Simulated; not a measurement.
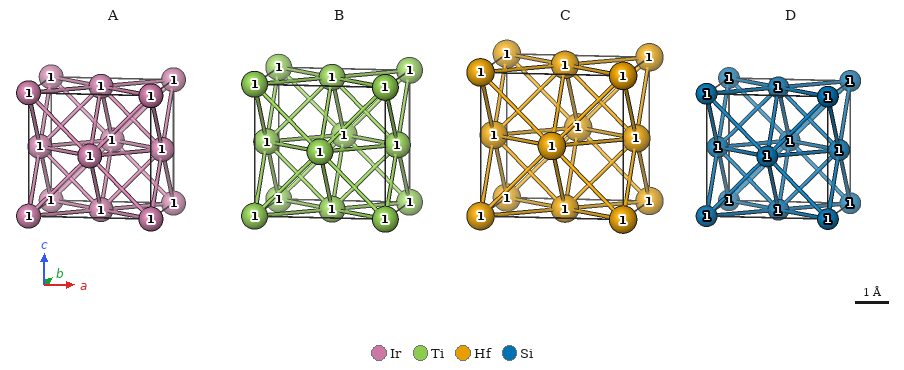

One structure type (space group Fm-3m for the parent) with different elements on its sites, each relaxed in cell and atoms to zero pressure (within 0.1 GPa). A ball-and-stick model of the conventional cell (4 times the calculation's cell), seen slightly off an axis. Lengths and directions refer to the drawn axes.

Level of theory: DFT r2SCAN, scalar-relativistic, plane waves, PAW. Set-up: plane-wave cutoff 500 eV; occupations gaussian; smearing width 0.1 eV; no spin polarisation. The k-mesh is chosen for each cell (18×18×18, 16×16×16).

**Give the formulas, and rank the crystals by volume per atom, smallest first.**

D = Si (13.9 Å³), A = Ir (14.2 Å³), B = Ti (17.4 Å³), C = Hf (22.5 Å³).

**Which have a band gap?**

Ir: metallic; Ti: metallic; Hf: metallic; Si: metallic.

Run times: 4 of the runs behind this (r2SCAN cell relaxation) took 12 to 28 s of wall time each, on one thread of various AMD EPYC and Intel Xeon processors. The hosts were shared with other jobs. The program was a development build.
